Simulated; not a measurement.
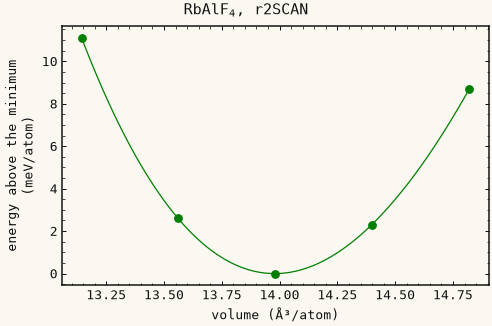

Plotted: energy above the minimum against volume for RbAlF₄, space group P4/mmm (No. 123).

The given structure:
```
CELL_PARAMETERS angstrom
3.65900 0.00000 0.00000
0.00000 3.65900 0.00000
0.00000 0.00000 6.26581
ATOMIC_POSITIONS crystal
Rb 0.50000 0.50000 0.50000
Al 0.00000 0.00000 0.00000
F 0.50000 0.00000 0.00000
F 0.00000 0.50000 0.00000
F 0.00000 0.00000 0.28135
F 0.00000 0.00000 0.71865
```

Method: third-order Birch-Murnaghan fit to density functional energies at scaled volumes of the given relaxed cell, shape and atoms relaxed at each volume (as far as symmetry leaves them free); energies count from the fitted minimum; plane waves with PAW datasets, Γ-centred k mesh. Level: r2SCAN, no spin polarisation.

- wave cutoff: 500 eV
- k mesh: 6×6×4
- occupations: Gaussian
- smearing width: 0.02 eV

From this curve and the settings, what does the calculation give for the pressure and gap on the k mesh at the same points?

The pressure falls from 4.56 GPa at volume 13.143 Å³/atom to −3.11 GPa at 14.820 Å³/atom, and changes sign near 13.98 Å³/atom. The gap on the k mesh stays open and runs from 8.393 eV at volume 13.143 Å³/atom to 7.726 eV at 14.820 Å³/atom.

| volume (Å³/atom) | pressure (GPa) | gap on the k mesh (eV) |
| --- | --- | --- |
| 13.143 | 4.56 | 8.393 |
| 13.562 | 2.05 | 8.224 |
| 13.981 | −0.02 | 8.057 |
| 14.401 | −1.71 | 7.893 |
| 14.820 | −3.11 | 7.726 |

Wall times with 6 atoms in the input, where recorded: r2SCAN fixed-volume relaxation (4 runs), 76 to 96 s each; r2SCAN cell relaxation, 2.1 min. They ran on one thread of Intel Xeon at 2.5 GHz (Skylake/Cascade Lake). The times give a sense of scale, and aren't a controlled comparison. The hosts were shared with other jobs. The program was a development build.
